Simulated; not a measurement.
# Single-point calculation of PtTe₂ (part 2 of 2)

PtTe₂ (P-3m1, 3 atoms in the cell); DFT r2SCAN+U, scalar-relativistic, plane waves, PAW, Ueff = 1 eV on Pt atom 3 d, spin-polarised; cutoff 500 eV, 6×6×4 k-mesh, Gaussian smearing of 0.05 eV, collinear spins. The structure derives from an entry of the Crystallography Open Database. It belongs to a series of runs on one base structure; here: from atoms, default search.

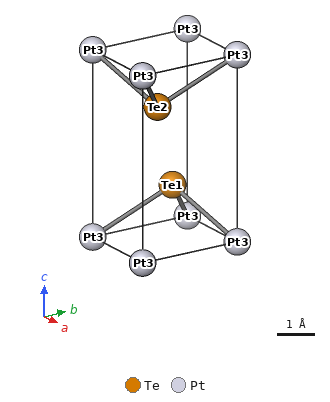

Figure 1. The structure (ball-and-stick view of the cell of the calculation, seen slightly off an axis; atoms are numbered from 1 in the order of the input).

What the program printed, continued
```
SCF iter   1: F=-26526.724526 eV  HF=-26526.464605 eV  |F-HF|=2.60e-1  |Δ(HF+E_count)|=         —  Δρ=3.81e-2 (↑3.81e-2 ↓2.68e-2)  dr2=9.79e-1  dr2_τ=7.74e-2  dr2_m=3.95e-1  M=0.157 μB ∫|m|=0.461 μB  β_m=0.33  ethr=1.95e-3  ⟨swp⟩=1.1  Hψ=30903  notcnv=0
preconditioner: auto → Resta (q_TF=auto, 2.562 Å⁻¹)  ε∞=4.2  [insulator: Δε(μ)=0.054 eV  Ē_g=11.495 eV  σ=0.050 eV  W_gap=0.53  n_scr=22 (ndim 8)  ℏωp=20.4 eV  f_vac=0.007  D(μ)=1.59/eV (n_scr^D=8)  ε∞_Penn≈4.2]
spin=Collinear: Resta preconditioning applied to the charge; magnetization (m = ρ↑ − ρ↓) channel mixes plain (no charge-response kernel on spin).
SCF iter   2: F=-26527.125318 eV  HF=-26526.730346 eV  |F-HF|=3.95e-1  |Δ(HF+E_count)|=   2.66e-1  Δρ=2.35e-2 (↑2.35e-2 ↓2.08e-2)  dr2=2.74e-1  dr2_τ=8.47e-3  dr2_m=2.03e-1  M=0.126 μB ∫|m|=0.353 μB  β_m=0.33  ethr=1.95e-3  ⟨swp⟩=2.0  Hψ=6497  notcnv=0  κ⁻¹=1.0e0(r=1)
preconditioner: auto → Kerker (q_TF=auto, 2.562 Å⁻¹)  [metal: Δε(μ)=0.037 eV  Ē_g=11.586 eV  σ=0.050 eV  W_gap=0.38  n_scr=22 (ndim 8)  ℏωp=20.4 eV  f_vac=0.008  D(μ)=1.33/eV (n_scr^D=8)]
spin=Collinear: Kerker preconditioning applied to the charge; magnetization (m = ρ↑ − ρ↓) channel mixes plain (no charge-response kernel on spin).
SCF iter   3: F=-26527.167590 eV  HF=-26527.060230 eV  |F-HF|=1.07e-1  |Δ(HF+E_count)|=   3.30e-1  Δρ=1.33e-2 (↑1.15e-2 ↓1.33e-2)  dr2=1.26e-1  dr2_τ=1.38e-3  dr2_m=6.52e-2  M=0.050 μB ∫|m|=0.230 μB  β_m=0.30  ethr=5.49e-4  ⟨swp⟩=2.0  Hψ=7418  notcnv=0  defer=324  κ⁻¹=7.6e-2(r=2)
SCF iter   4: F=-26527.196458 eV  HF=-26527.192570 eV  |F-HF|=3.89e-3  |Δ(HF+E_count)|=   1.32e-1  Δρ=5.65e-3 (↑4.78e-3 ↓5.65e-3)  dr2=4.78e-2  dr2_τ=2.12e-4  dr2_m=8.64e-3  M=0.011 μB ∫|m|=0.122 μB  β_m=0.32  ethr=2.52e-4  ⟨swp⟩=2.2  Hψ=5856  notcnv=0  defer=324  κ⁻¹=2.9e-2(r=3)
SCF iter   5: F=-26527.214439 eV  HF=-26527.212858 eV  |F-HF|=1.58e-3  |Δ(HF+E_count)|=   2.03e-2  Δρ=1.96e-3 (↑1.83e-3 ↓1.96e-3)  dr2=7.58e-3  dr2_τ=3.50e-5  dr2_m=1.20e-3  M=-0.005 μB ∫|m|=0.036 μB  β_m=0.30  ethr=9.56e-5  ⟨swp⟩=2.5  Hψ=7502  notcnv=0  defer=417  κ⁻¹=7.2e-4(r=4)
an SCF from ferromagnetic starting moments (0.00, 0.00, 3.00 Bohr magnetons, atom by atom) was given up at its iteration 5, 2.44 meV above the state that the run had reached, since its moments had collapsed: that state stands; the SCF set out from the atoms and, under a Hubbard term, can stand on another filling of the shells than the run's state, so that by this SCF it is not known whether that order lies lower
WARN: the starting moments were not kept: the SCF closed with an absolute magnetisation of 7.9e-6 μB, where they sum to 4 μB in size (1 site). That is at most 0.1 of that sum. Measured as dr2_m measures the in/out step, that magnetisation stands 4.4e-12 eV from none, at or under the dr2_threshold of 1.0e-7 eV: it is no larger than a step whose dr2_m would equal this threshold. The system may hold no moment; this SCF shows only that its start led to no more than that. To try another start: raise the starting moments (crystal.atoms[].spin, magnetization.per_species, magnetization.initial_magnetization, or on a non-collinear deck that types none of these the spinor_matrix: blocks that start its atoms; where the total moment is fixed, keep their sum and leave initial_magnetization as it is; typed ones take the place of any that the run laid by itself, positive ones on a crystal's lanthanoids without a Hubbard term where scf.initial_density.shell_occupations: [] is typed) or, if the notice of its spin-set hold's release reads "site moments contracting" or "site moments show no strong build", lengthen the hold (scf.mixing.spin_hold: { on: { confirm: 4 } }). Each may lead to a state that holds a moment. A second SCF, from the converged charge density, with the starting moments and any scf.initial_density.shell_occupations laid on it anew, would have followed, and was not run: the deck does not ask for one (magnetization.retry_lost_moments is false, the default). To let it run, set magnetization.retry_lost_moments: true and run the deck again, where that key's refused combinations let it; where memory then withholds it, that run's warning says so.
this state was not tested for a lower state beside it, because the mixer in use, unlike msr1, does not test its closes by its own steps (another_mixer; see scf.mixing.algorithm and scf.lower_state_search)
SCF converged after 18 iterations
Magnetization: 0.0000 μB (25.0000 up, 25.0000 down)
Absolute magnetization: 0.0000 μB (∫|ρ↑−ρ↓|, with the PAW one-centre terms)
Spin contamination: 0.0000 ħ² per cell (⟨S²⟩ above its minimum at these occupations)
Per-site moments (μB) at R_I (Å): [(1.1584038209601496e-6, 1.0975328539957738), (1.1584038209219563e-6, 1.0975328539957738), (1.5541673633429332e-7, 1.0975328539957738)]
Free energy (F): -26527.216877 eV
Harris-Foulkes:  -26527.216877 eV  (|F-HF|=1.49e-10)
Internal energy: -26527.216139 eV  (E = F + TS)
E sigma→0 (E₀):  -26527.216508 eV
Entropy (-TS):   -0.000738 eV (-0.246 meV/atom)
Fermi energy:    13.906856 eV
--- Per-component energies (eV) ---
  E_band       = -740.538526
  E_kinetic    = 1003.412174
  E_local      = -4562.167690  (includes V_loc(G=0)·N_el)
  E_nonlocal   = -419.567827
  E_hartree    = 2426.271523
  E_xc         = -482.847483
  E_vxc        = -564.700078  (∫ρ·V_xc dr)
  E_hubbard    = 0.415654  (on-site DFT+U / exact-exchange correction)
  E_vhub       = -3.652022  (the Hubbard potential's part of the band-sum identity)
  E_paw        = -18853.652125  (= ΣΔE_a)
  E_vpaw       = -1081.935639  (= ΣTr[D̂ρ^β])
  E_aug_tail   = 0.000093  (compensation charges beyond the density's cutoff)
  E_vtau       = 35.529100  (kinetic-family band-sum trace: ∫τ·v_τ [+ j·A + Jᵃ·Aᵃ] dr)
  E_ewald      = -5639.418675
  E_core_change = 0.338216  (= ΣΔE_core)
  E_smearing   = -0.000738  (= −TS)
  E_closure    = -0.000000  (closes the sum)
  Σ components = -26527.216877   (vs F -26527.216877, Δ=0.00e0)
--- Forces (eV/Å), atoms counted from 1 ---
  atom   1  Te     0.00000000    -0.00000000     0.82433804
  atom   2  Te    -0.00000000     0.00000000    -0.82433804
  atom   3  Pt     0.00000000     0.00000000     0.00000000
  max |Σ_I F_I| component: 1.73e-18 eV/Å
--- Stress (GPa, compression-positive) ---
        6.050290      -0.000000       0.000000
       -0.000000       6.050290      -0.000000
        0.000000      -0.000000       6.211121
  P = ⅓ Tr σ = 6.1039 GPa (61.039 kbar)
--- Band table (eV; the first three rows and the last of 48) ---
  k-point 0 ↑: bands = ["-87.4780", "-41.1627", "-41.1627", "-41.0298", "-24.7280", "-24.7280", "-24.7093", "-24.7093", "-24.7088", "-24.7082", "-24.7082", "-24.7049", "-24.6958", "-24.6958", "-0.9665", "2.7765", "6.5526", "7.3425", "7.3425", "9.2961", "9.2961", "10.7110", "13.2096", "13.2096", "15.0258", "15.0258", "15.2903", "16.9505", "18.7599", "20.0799", "20.0799", "23.9179", "24.0340"]
  k-point 1 ↑: bands = ["-87.4780", "-41.1627", "-41.1627", "-41.0298", "-24.7253", "-24.7253", "-24.7105", "-24.7105", "-24.7099", "-24.7099", "-24.7082", "-24.7054", "-24.6956", "-24.6956", "-0.6923", "1.9148", "7.3825", "7.3825", "7.5897", "9.2763", "9.2763", "10.8916", "12.8627", "12.8627", "14.0242", "15.5975", "15.5975", "17.4214", "19.5091", "19.6702", "19.6702", "22.6833", "22.7932"]
  k-point 2 ↑: bands = ["-87.4780", "-41.1627", "-41.1627", "-41.0298", "-24.7208", "-24.7208", "-24.7144", "-24.7144", "-24.7108", "-24.7108", "-24.7072", "-24.7063", "-24.6953", "-24.6953", "-0.2266", "1.0298", "7.4237", "7.4237", "8.5532", "9.2578", "9.2578", "11.5274", "12.4172", "12.5949", "12.5949", "16.1960", "16.1960", "18.2853", "19.1460", "19.1460", "20.1386", "21.3034", "21.6334"]
  k-point 23 ↓: bands = ["-87.4780", "-41.1656", "-41.1656", "-41.0294", "-24.7196", "-24.7196", "-24.7168", "-24.7167", "-24.7065", "-24.7065", "-24.7060", "-24.6988", "-24.6971", "-24.6971", "1.5389", "1.5389", "7.2031", "7.2031", "7.3171", "9.3069", "9.3069", "9.5438", "9.6219", "10.6403", "10.6403", "16.3965", "16.3965", "20.0342", "21.1308", "21.1308", "21.3401", "22.5849", "23.2331"]
Occupation matrices written to [file]
--- Löwdin populations: 3 sites ---
  site symbol       q [e]    m [muB]
     0     Te     15.9671     0.0000
     1     Te     15.9671     0.0000
     2     Pt     17.7994    -0.0000
  spilling = 0.005329 (of n_electrons = 50.000000)
--- Occupation matrices: 1 shell (run DFT+U table (all-electron-ortho-atomic); ε = 2.07e-4) ---
  Pt2 d_5D: site group D3d (-3m)
  Pt2 d_5D up     Tr n = 4.4833  λ = 0.777 0.777 0.975 0.977 0.977  [2× xz 0.30 Eg(1.00) | z2 1.00 A1g(1.00) | 2× x2-y2 0.30 Eg(1.00)]
  Pt2 d_5D dn     Tr n = 4.4833  λ = 0.777 0.777 0.975 0.977 0.977  [2× xz 0.30 Eg(1.00) | z2 1.00 A1g(1.00) | 2× x2-y2 0.30 Eg(1.00)]
  Tr n, λ and their labels are of the run-group-symmetrised matrices; stabiliser: 24 of 24 elements of G0×{1,Θ} (closed), max defect 2.0e-7 at τ = 4.4e-5
```

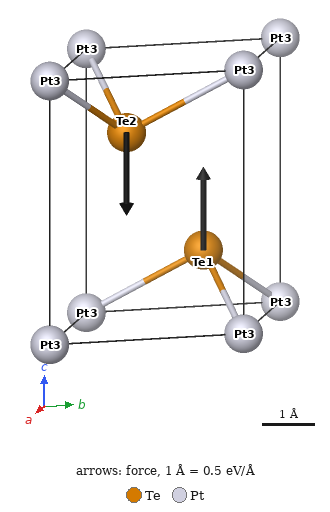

Figure 2. Forces on the atoms as black arrows (ball-and-stick view of the cell of the calculation, seen slightly off an axis; atoms are numbered from 1 in the order of the input). The largest act on Te1, Te2 (0.82 eV/Å). The geometry is not a stationary point of this energy.

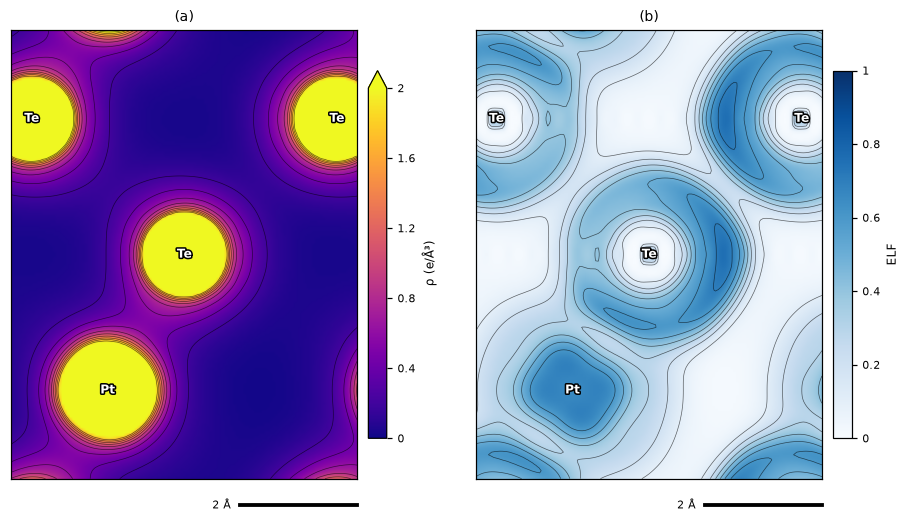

Figure 3. (a) valence electron density; (b) electron localisation function on the (110) plane of the conventional cell. Atoms in the plane: Te and Pt. Te–Pt (2.66 Å): ρ is about 0.52 e/Å³ halfway; the ELF is about 0.55 at the midpoint. Away from the nuclei the density in this plane falls to 0.02 e/Å³ at its lowest. The strong features right at Pt lie inside the PAW spheres (semicore, d or f shells) and say nothing about bonding. The fields are those of the smooth PAW valence density.

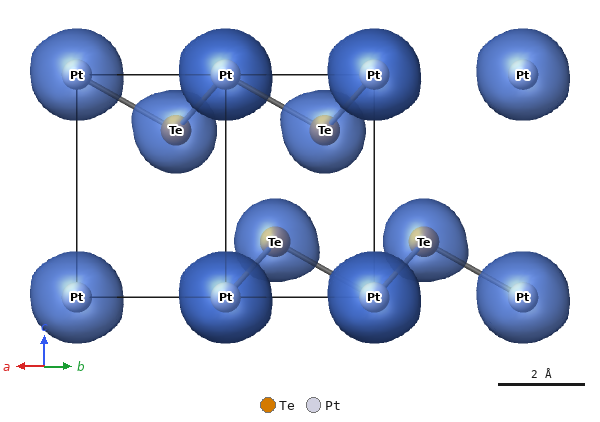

Figure 4. Isosurface of the valence pseudo-density at 0.6 e/Å³ (blue), seen along [110]. Sticks mark near contacts. The outline is the cell set on symmetry axes. At this value the density breaks into separate islands; it holds about 75 % of the electrons treated as valence (semicore included). It is pinched off along the Te–Pt (2.66 Å) contacts. On the grid the lowest density along these lines, outside the cores, is 0.52 e/Å³ (Te–Pt, 2.66 Å).

The run was set up as follows.

Input file
```yaml
crystal:
  lattice:
    - [4.01799945, 0.0, 0.0]
    - [-2.00899973, 3.4796896, 0.0]
    - [0.0, 0.0, 5.21199933]
  atoms:
    - { symbol: Te, position: [0.3333333333, 0.6666666667, 0.25] }
    - { symbol: Te, position: [0.6666666667, 0.3333333333, 0.75] }
    - { symbol: Pt, position: [0.0, 0.0, 0.0], spin: 4.0 }
basis:
  ecutwfc: 500
  ecutrho_ratio: 4
kpoints:
  mp_grid: { grid: [6, 6, 4] }
hamiltonian:
  xc: r2scan
  hubbard: { sites: [{ site: 2, l: d, u_eff: 1.0 }] }
scf:
  occupations: { method: gaussian, width: 0.05 }
output:
  forces: true
  stress: true
  eigenvalues: true
  populations: true
  hubbard: { sites: [{ site: 2, l: d }] }
  write_density: true
  write_potential: true
  elf: true
  volumetric_format: npy
magnetization:
  spin_polarized: true
```

Launch command:
```bash
dft run input.yaml --threads 4 --pin off --max-ram 6144MiB --backend cpu --events-out ev --progress --plain --runs-dir out
```

Summary

```csv
quantity,value
outcome,converged
space group (tolerance 0.01 Å),P-3m1 (164)
electrons treated,50
free energy,−26527.2169 eV
Fermi energy,13.907 eV
gap on the k-point mesh,none (metallic)
net moment of the cell,0.00 μB
integrated absolute moment,0.00 μB
pressure,6.10 GPa
largest force (length of the vector),0.824 eV/Å
hardware,"4 threads of Intel Xeon @ 2.60GHz (Ice Lake), 24 GiB of memory available, shared host"
wall time,17 s (CPU time 65 s)
peak memory,0.86 GiB
```

Remarks

Warnings of the run: starting moments were lost or changed; no lower state was ruled out. Spin–orbit coupling is left out, which matters for Pt. The cell is under a pressure of 6.1 GPa at this level, so it is not at its volume of zero pressure.
